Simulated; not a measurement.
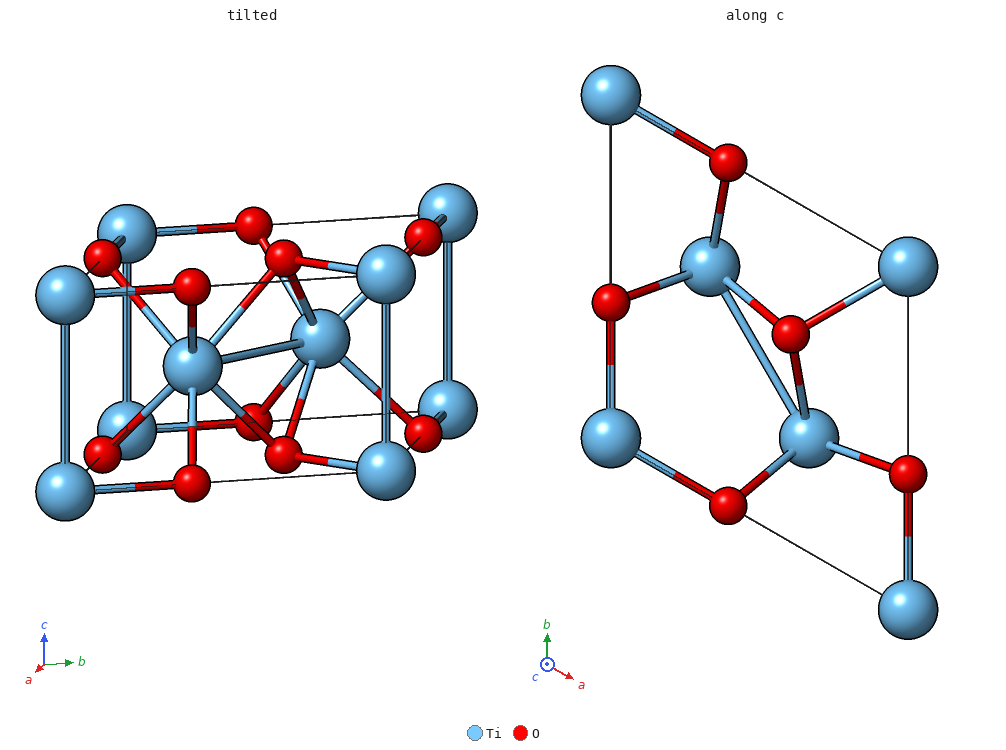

The structure above is drawn in ball-and-stick style and viewed slightly off an axis and along the c axis. The edges of the simulation cell are marked.

The input file of the run:
```yaml
crystal:
  lattice:
    - [4.7105179706, 0.0, 0.0]
    - [-2.3552589853, 4.0794282275, 0.0]
    - [0.0, 0.0, 2.7650684595]
  atoms:
    - { symbol: Ti, position: [0.6666666667, 0.3333333333, 0.5] }
    - { symbol: Ti, position: [0.3333333333, 0.6666666667, 0.5] }
    - { symbol: Ti, position: [0.0, 0.0, 0.0] }
    - { symbol: O, position: [0.6052948636, 0.6052948636, 0.0] }
    - { symbol: O, position: [0.3947051364, 0.0, 0.0] }
    - { symbol: O, position: [0.0, 0.3947051364, 0.0] }
basis:
  ecutwfc: 420
kpoints:
  mp_grid: { grid: [12, 12, 16] }
hamiltonian:
  xc: pbesol
scf:
  occupations: { method: gaussian, width: 0.15 }
output:
  forces: true
  stress: true
  eigenvalues: true
  write_density: true
  write_potential: true
  elf: true
  volumetric_format: npy
```
Run as:
```sh
dft run input.yaml --threads 2 --pin off --max-ram 5120MiB --backend cpu --events-out ev --progress --plain --runs-dir out
```

All computed values are from DFT PBEsol, scalar-relativistic, plane waves, PAW. Settings: 420 eV cutoff, a 12×12×16 sampling of the Brillouin zone, Gaussian smearing of 0.15 eV, no spin polarisation.

**Predict the gap.**

No gap: in this calculation bands cross the Fermi level.

**What is the computed pressure?**

The computed pressure is 40.9 GPa (compressed: it would expand). The stress isn't hydrostatic: its largest component is 44.3 GPa in size.

It goes back to a structure listed in the Materials Project. The cell was then strained or its atoms displaced on purpose. It was the input of a calculation with the program.

At this level of theory the run's own cell isn't at rest (compressed, at 41 GPa and forces up to 0.7 eV/Å), so its distances can differ from those at equilibrium, the more so the softer the solid.

Timing: the PBEsol single point behind this (6 atoms in its input) took 18 s on 2 threads of Arm Neoverse V2, with a peak memory of 0.48 GiB. The host was shared with other jobs. The program was a development build.
